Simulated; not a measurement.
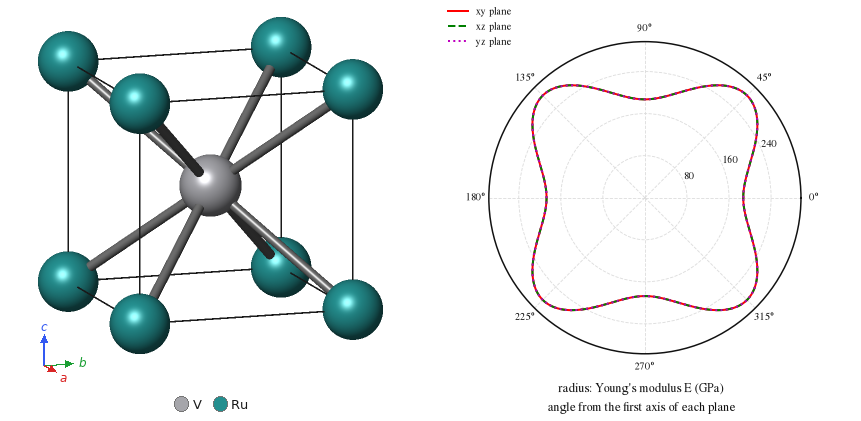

The picture above shows the Young's modulus as a function of direction in the xy, xz and yz planes for VRu, space group Pm-3m (No. 221). The cell is drawn beside the plot.

Structure:
```yaml
crystal:
  lattice:
    - [2.91966, 0.00000, 0.00000]
    - [0.00000, 2.91966, 0.00000]
    - [0.00000, 0.00000, 2.91966]
  atoms:
    - { symbol: V, position: [0.50000, 0.50000, 0.50000] }
    - { symbol: Ru, position: [0.00000, 0.00000, 0.00000] }
```

How it was computed, with an electronic-structure code: elastic stress-strain coefficients at zero temperature from small strains of the given cell, Voigt order xx yy zz yz xz xy, Cartesian axes of the cell vectors; plane waves with PAW datasets, Γ-centred k mesh. Level: LDA, no spin polarisation.

```tsv
setting	value
wave cutoff	420 eV
k mesh	14×14×14
occupations	Fermi–Dirac
smearing width	0.15 eV
ions	relaxed
strain amplitude	0.005
```

This calculation gives: bulk modulus 330.2 GPa, shear modulus 95.6 GPa, least Young's modulus over all directions 187.1 GPa and largest 325.9 GPa.

Now the cell is expanded by 2.2 % in volume, to 12.72 Å³/atom. What happens?

The bulk modulus falls from 330.2 to 300.0 GPa (−9.1 %), the shear modulus falls from 95.6 to 87.8 GPa (−8.2 %), the least Young's modulus over all directions falls from 187.1 to 170.1 GPa (−9.1 %) and the largest falls from 325.9 to 300.2 GPa (−7.9 %). The shift of the bulk modulus amounts to a pressure derivative K′ = −d ln K/d ln V of 4.32.

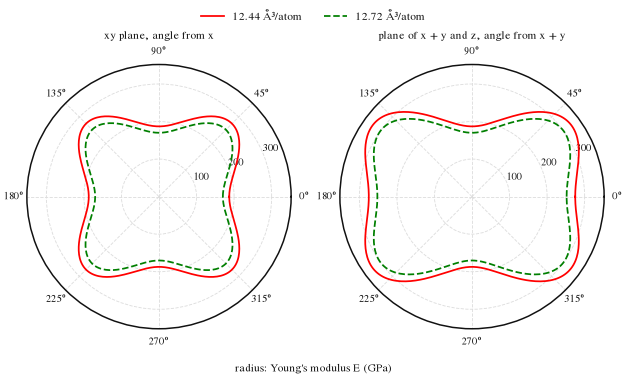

The two results together.

For both, limits of the calculation: metal sensitive to the k mesh.

Time and hardware: of two timed runs behind this (LDA elastic-constant; inputs of 2 atoms), the shorter took 80 s of wall time and the longer 82 s, on one thread of Arm Neoverse V1. Launch command: `dft run input.yaml --threads 1 --pin off --max-ram 3072MiB --backend cpu --events-out ev --progress --plain --runs-dir out`. The hosts were shared with other jobs. The program was a development build.
